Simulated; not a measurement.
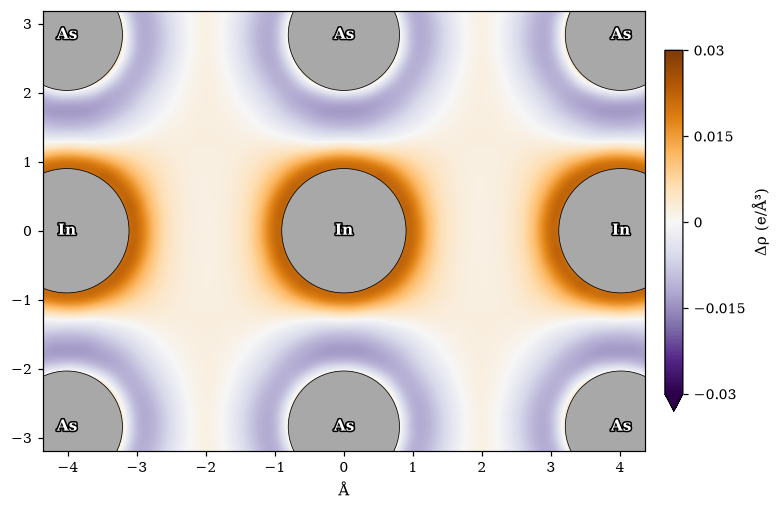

InAs. Difference of the valence pseudo-densities of two functionals at the same geometry, on the (011̄) plane of the calculation cell: one of LDA and r2SCAN less the other.

Both computed with an electronic-structure code (plane waves, PAW), on the same k-point mesh. Grey discs cover the atomic cores.

### Which was subtracted from which, and what does the map show?

It is LDA less r2SCAN. Against r2SCAN, LDA gives more density around In (+0.019 e/Å³ on average at 1.1 Å from the nucleus), less density around As (−0.009 e/Å³ on average at 1.0 Å from the nucleus) and a change of −0.006 e/Å³ at the midpoint of In–As.

Time and hardware: of two timed runs behind this (inputs of 2 atoms), the shorter took 1.1 s of wall time and the longer 2.5 s, on 2 threads of Arm Neoverse V1. The hosts were shared with other jobs. The program was a development build.
